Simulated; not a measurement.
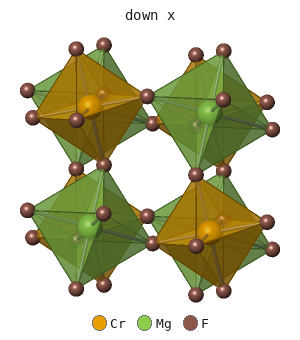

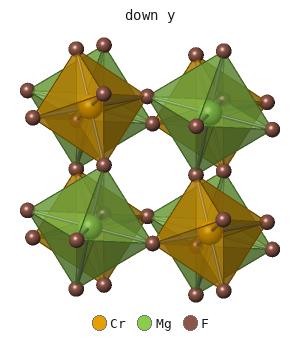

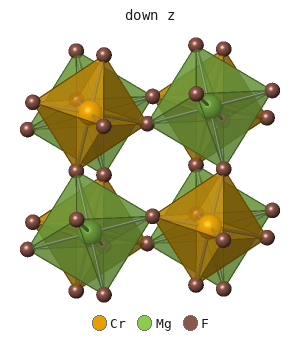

Blocks of 2 × 2 × 2 octahedra, seen down the three pseudocubic axes x, y and z (centre-to-centre directions).

The compound is MgCrF₆, taken as the geometry relaxed with DFT, PAW plane waves, r2scan+U.

Which atoms centre the octahedra, which link them, and which fill the cavities?

Answer. Cr and Mg at the centres, F at the shared corners, nothing in the cavities: a perovskite-type framework of corner-sharing octahedra with the large cavities empty (ReO3 type).

Which views show in-phase and which out-of-phase tilting?

Answer. About x: out of phase, 12.5°; about y: out of phase, 12.5°; about z: out of phase, 12.5°. Glazer symbol a-a-a- (angles are the components of the best-fitting rigid rotation, averaged over the octahedra).

What are the Cr–F–Mg angles?

Answer. Cr–F–Mg angles along x: 145.0°; along y: 145.0°; along z: 145.0°.

How are Cr and Mg ordered over the octahedra?

Answer. Cr and Mg are ordered in the rock-salt pattern: every octahedron is linked to six of the other kind.

Which space group does the whole structure have?

Answer. R-3 (No. 148).

Cost: the run behind this (8 atoms in its input) took 2.4 min (wall time) on 2 threads (processor not recorded). Launch command: `dft run input.yaml --threads 2 --pin off --max-ram 4096MiB --backend cpu --events-out ev --progress --plain --runs-dir out`. The program was a development build.
